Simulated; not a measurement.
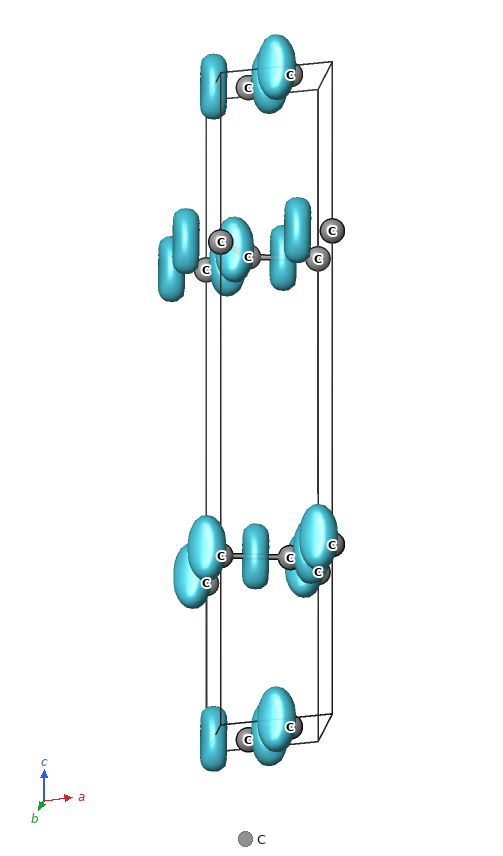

C. Isosurface of the electron localisation function at 0.8 (cyan), seen at an oblique angle. Only the valence region is drawn (cores and ρ < 0.01 e/Å³ removed). Sticks mark near contacts.

Space group P-3m1.

Theory: DFT r2SCAN, scalar-relativistic, plane waves, PAW.

In a PAW calculation such maps are meaningful between the atoms, not at the nuclei.

### Identify the bonds, lone pairs and shells in this picture.

The ELF exceeds this value in nine regions between bonded C–C atoms (shared pairs), counted in one cell of 6 atoms. Regions shared between cells count once.

Values along some short contacts:
C–C (1.42 Å): the ELF peaks at about 0.95 between the atoms, as expected for localised, covalent bonding.

Cost: the r2SCAN single point behind this (6 atoms in its input) took 13 s (wall time) on 2 threads of Intel Xeon Platinum 8175M (Skylake/Cascade Lake), with a peak memory of 0.57 GiB. The host was shared, so the time is rough. The program was a development build.
